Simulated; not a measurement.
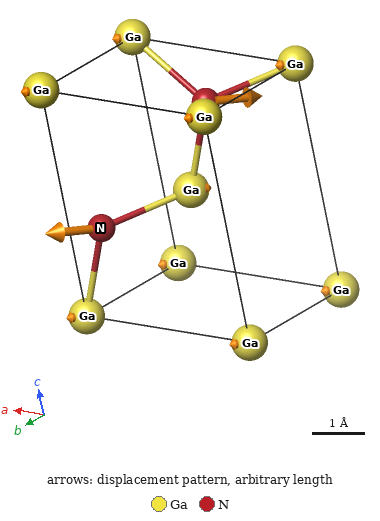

One vibrational mode of crystalline GaN at the zone centre of a doubled cell. The orange arrows are the displacements of the atoms (eigenvector over the root of the mass), of arbitrary overall length and sign. The picture is a ball-and-stick view of the cell of the calculation, seen from a free direction.

All numbers below come from DFT PBE, scalar-relativistic, plane waves, PAW.

Input
```yaml
crystal:
  lattice:
    - [0.0, -2.2742384928, -2.2742384928]
    - [-2.2742384928, 0.0, -2.2742384928]
    - [2.2742384928, 2.2742384928, -4.5484769855]
  atoms:
    - { symbol: Ga, position: [0.0, 0.0, 0.0] }
    - { symbol: Ga, position: [0.5, 0.5, 0.5] }
    - { symbol: "N", position: [0.375, 0.375, 0.875] }
    - { symbol: "N", position: [0.875, 0.875, 0.375] }
basis:
  ecutwfc: 420
kpoints:
  mp_grid: { grid: [12, 12, 10] }
hamiltonian:
  xc: pbe
scf:
  occupations: { method: gaussian, width: 0.05 }
output:
  eigenvalues: true
phonons:
  method: fd
  supercell: [1, 1, 1]
  amplitude: 0.02
  eigenvectors: true
  dielectric: false
```

Launched with:
```bash
dft run input.yaml --threads 2 --pin off --max-ram 5120MiB --backend cpu --events-out ev --progress --plain --runs-dir out
```

Frequencies are those without the non-analytic (LO–TO) term.

> Give the character and frequency of this mode.

This is a doubly degenerate mode (one member of the set is drawn) at 16.1 THz, level 4 of 5, counted from below (the three translations aside). All motion is along [1 1 0] of the drawn cell; atoms of one kind move against one another, with no net shift of any sublattice; it stretches short Ga–N bonds (1.97 Å); the kinetic energy is shared as N 89 %, Ga 11 %. It changes sign from one half of the doubled cell to the other: it belongs to the zone boundary, q = (0, 0, 1/2) in the reciprocal vectors of the undoubled cell.

The PBE phonon run behind this took 3.1 min on 2 threads of Arm Neoverse V2, with a peak memory of 1.1 GiB. The host was shared, so the time is rough. The program was a development build.
